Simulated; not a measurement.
This input was run:

```
crystal:
  lattice:
    - [0.0, 3.0335, 3.0335]
    - [3.0335, 0.0, 3.0335]
    - [3.0335, 3.0335, 0.0]
  atoms:
    - { symbol: Ag, position: [0.0, 0.0, 0.0] }
    - { symbol: I, position: [0.5, 0.5, 0.5] }
kpoints:
  mp_grid: { grid: [8, 8, 8] }
  band_path:
    path:
      - [0.0, 0.0, 0.0]
      - [0.5, 0.0, 0.5]
      - [0.625, 0.25, 0.625]
      - [0.375, 0.375, 0.75]
      - [0.0, 0.0, 0.0]
      - [0.5, 0.5, 0.5]
      - [0.5, 0.25, 0.75]
      - [0.5, 0.0, 0.5]
    npoints: 8
scf:
  occupations: { method: fermi_dirac, width: 0.02 }
hamiltonian:
  xc: pbe
  pseudopotentials: { kind: paw }
output:
  forces: true
  stress: true
  eigenvalues: true
  efg: { contact_densities: true }
  populations: true
  bader: true
  dos: { projected: true, de: 0.2, e_range: [-14, 8] }
```

What will the band structure and density of states look like? The path is Γ–X–U–K–Γ–L–W–X.

The bands leave a gap. The gap along this path is 0.60 eV and indirect, from the valence-band top at L to the conduction-band bottom at X; the smallest direct gap is 2.45 eV, at Γ. Two bands meet at the valence-band top at L: it is doubly degenerate (spin aside). The top valence band spans 2.5 eV and the lowest conduction band 3.7 eV. The direct gaps are 3.42 eV at K, 3.42 eV at U and 5.17 eV at W.

Spin-orbit coupling is left out, which matters for I.

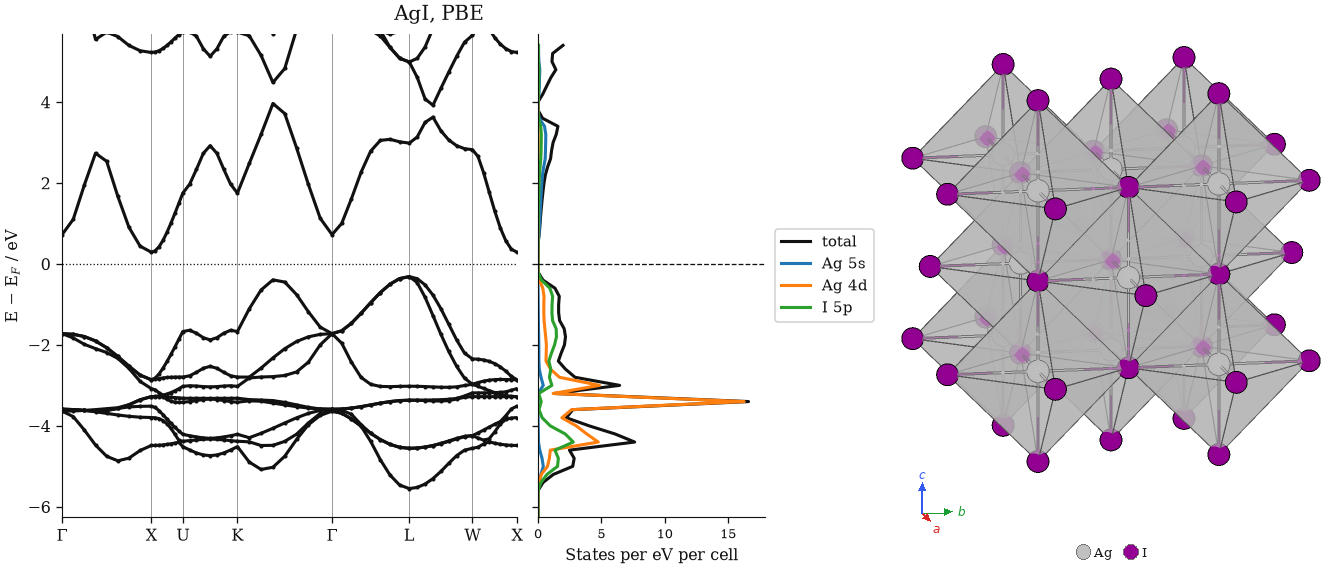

Band structure and density of states, beside the structure. Energies are counted from the Fermi level. The path runs straight from each named point to the next. The partial curves are projected on Löwdin-orthogonalised atomic shells; they sum to less than the total at higher energies, where shells without a projector contribute.

Simulated data, not a measurement (program: the program).

The run behind this (2 atoms in its input) took 12 s (wall time) on one thread (processor not recorded). The program was a development build.
